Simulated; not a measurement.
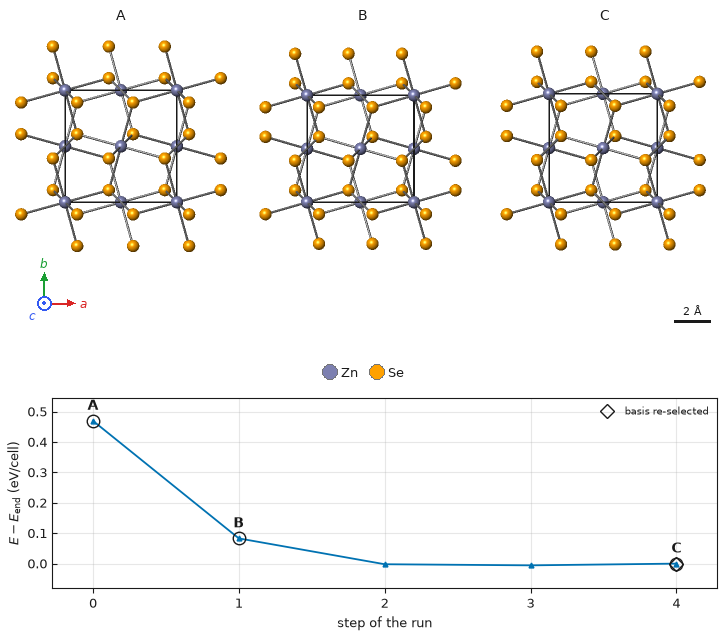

Frames of a relaxation of crystalline ZnSe$_{2}$ (set up in Pa-3), marked on the history of the run. The picture is a ball-and-stick view of the cell of the calculation, seen along the c axis.

The calculation used DFT LDA, scalar-relativistic, plane waves, PAW. Settings: plane-wave cutoff 420 eV; k-point mesh 4 × 4 × 4; occupations gaussian; smearing width 0.02 eV; no spin polarisation; cell and atoms relaxed; force threshold 0.005 eV/Å; at most 80 steps.

### Describe the path.

The largest moves relative to the cell, 0.022 Å, are those of Se atoms. Zn stays in place. The drawn cell changes as follows: a = b = c 6.374 → 6.174 Å (−3.1 %); the volume changes by −9.1 %. Among the contacts that change: Se–Zn 2.680 → 2.591 Å, Se–Se 2.396 → 2.365 Å. The space group stays Pa-3 (No. 205). The energy falls by 0.470 eV per cell of the calculation in 3 accepted moves (4 points after the start). Largest force component: 0.044 eV/Å at the start, 0.00017 eV/Å at the end. The pressure goes from −5.86 to −0.05 GPa. At 1 point the geometry stayed and the basis and grid were re-selected for the new cell (energy shift of 5.7 meV per cell of the calculation at most each time). Energy changes below include the shifts from bases selected anew. From step 0 to 1: Se atoms move most (0.03 Å), volume −12.7 %, energy −0.387 eV per cell of the calculation. From step 1 to 4: volume +4.1 %, energy −82.9 meV per cell of the calculation.

```json
{"step": "0", "E − E(0), meV/atom": "0.00", "largest force component, eV/Å": "0.0437", "pressure, GPa": "-5.86", "volume, Å³/atom": "21.581", "note": ""}
{"step": "1", "E − E(0), meV/atom": "-32.22", "largest force component, eV/Å": "0.0234", "pressure, GPa": "3.24", "volume, Å³/atom": "18.838", "note": ""}
{"step": "2", "E − E(0), meV/atom": "-39.31", "largest force component, eV/Å": "0.0007", "pressure, GPa": "-0.57", "volume, Å³/atom": "19.753", "note": ""}
{"step": "3", "E − E(0), meV/atom": "-39.61", "largest force component, eV/Å": "0.0002", "pressure, GPa": "-0.04", "volume, Å³/atom": "19.613", "note": ""}
{"step": "4", "E − E(0), meV/atom": "-39.13", "largest force component, eV/Å": "0.0002", "pressure, GPa": "-0.05", "volume, Å³/atom": "19.613", "note": "same geometry, new basis"}
```

A run of the LDA cell relaxation behind this (12 atoms in its input) took 47 s on 4 threads of Intel Xeon at 2.5 GHz (Skylake/Cascade Lake), with a peak memory of 0.99 GiB. The command was `dft run input.yaml --threads 4 --pin off --max-ram 12288MiB --backend cpu --events-out ev --progress --plain --runs-dir out`. The host was shared with other jobs. The program was a development build.
